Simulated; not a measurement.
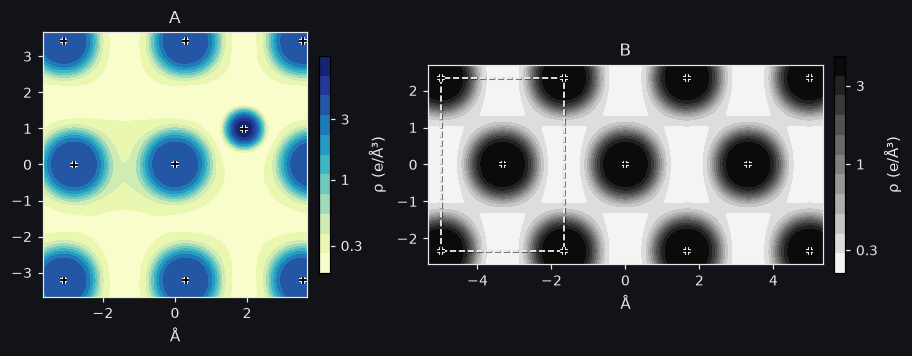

The valence pseudo-density of 2 systems, each on a plane through atoms (crosses mark nuclei in the plane).

Level of theory: DFT PBE, scalar-relativistic, plane waves, PAW.

System 1: Ta, the (101) plane of the conventional cell. Space group Im-3m; a structure from a database of computed crystals, not necessarily the ambient phase; computed without spin polarisation.

System 2: LiTa₁₆ (cell with a defect), the (001) plane of the calculation cell. Computed without spin polarisation.

```
CELL_PARAMETERS angstrom
6.63812 0.00000 0.00000
0.00000 6.63812 0.00000
0.00000 0.00000 6.63812
ATOMIC_POSITIONS crystal
Ta 0.96053 0.97615 0.00137
Ta 0.53927 0.97612 0.00137
Ta 0.00469 0.49208 0.00136
Ta 0.99805 0.00078 0.50137
Ta 0.24988 0.27392 0.29072
Ta 0.49509 0.49208 0.00136
Ta 0.50172 0.00078 0.50137
Ta 0.74989 0.24928 0.25320
Ta 0.99493 0.51153 0.50135
Ta 0.24989 0.75798 0.24656
Ta 0.24988 0.27395 0.71197
Ta 0.50485 0.51153 0.50135
Ta 0.74989 0.73853 0.25632
Ta 0.74989 0.24928 0.74952
Ta 0.24989 0.75798 0.75616
Ta 0.74989 0.73854 0.74640
Li 0.24992 0.12504 0.00131
```

> Match each panel to its system.

Panel A is system 2, LiTa₁₆: the plane holds Ta and Li. Li–Ta (2.16 Å): ρ is about 0.43 e/Å³ halfway. Panel B is system 1, Ta: the plane holds Ta. Ta–Ta (2.87 Å): ρ at the midpoint is about 0.3 e/Å³.

Wall-clock times: PBE cell relaxation, 6.6 s on one thread; PBE relaxation (17 atoms), 2 min on 4 threads. They ran on Intel Xeon 6975P-C (Granite Rapids). Launch command of the longer: `dft run input.yaml --threads 4 --pin off --max-ram 10240MiB --backend cpu --events-out ev --progress --plain --runs-dir out`. The times give a sense of scale, and aren't a controlled comparison. The hosts were shared with other jobs. The program was a development build.
